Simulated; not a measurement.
System: CsICl$_{2}$, space group R-3m, 4 atoms in the primitive cell, relaxed with r2SCAN; a = 6.352 Å, c = 12.458 Å (hexagonal axes). Starting point: PBE, built-in PAW set, no spin polarisation, no spin-orbit coupling, 4×4×4 k mesh, 420 eV cutoff, fixed occupations. Many-body step: G0W0 with empty bands 433, screening cutoff 120 eV and frequency treatment contour deformation.

In PBE the smallest gap over these k points is 2.23 eV, with direct gaps of 2.50 eV at Z, 2.50 eV at F and 2.80 eV at (0.25, 0.25, 0.25).

> What does G0W0 give?

Over the k points that were corrected, the smallest gap goes from 2.23 eV in PBE (F to (0.25, 0.25, 0.25)) to 4.62 eV in G0W0 (F to (0.25, 0.25, 0.25)), a change of +2.39 eV (+107 %). Counted from the valence top, the lowest empty level moves by +2.47 eV at Z, +2.49 eV at F and +2.39 eV at (0.25, 0.25, 0.25); over the 13 points that were corrected the shifts run from +2.39 to +2.53 eV: a spread of 0.14 eV on a mean of 2.46 eV, so one scissor shift describes this level well. The quasiparticle weight (renormalisation factor) lies between 0.78 and 0.80 for the top filled and first empty levels.

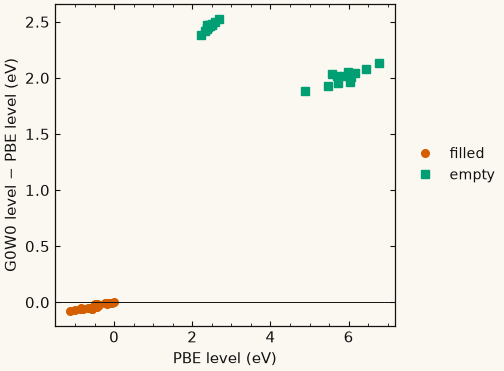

Change of each level from PBE to G0W0 against its PBE energy, both sets counted from their own valence top.

```
           k point  PBE direct gap (eV)  G0W0 direct gap (eV)
                 Z                 2.50                  4.98
                 F                 2.50                  4.99
(0.25, 0.25, 0.25)                 2.80                  5.24
```

Spin-orbit coupling is left out, which matters for I. The k mesh is thin for GW. The cell comes from a database of computed structures, and whether it is the stable form of this composition wasn't checked. Bands, cutoffs and mesh are finite, so these values aren't at the basis limit.

Time and hardware: the run behind this (4 atoms in its input) took 3.8 min of wall time on 2 threads of Intel Xeon 6975P-C (Granite Rapids), with a peak memory of 1.3 GiB. Launch command: `dft run input.yaml --threads 2 --pin off --max-ram 2211MiB --backend cpu --events-out ev --progress --plain --runs-dir out`. The host was shared with other jobs. The program was a development build.
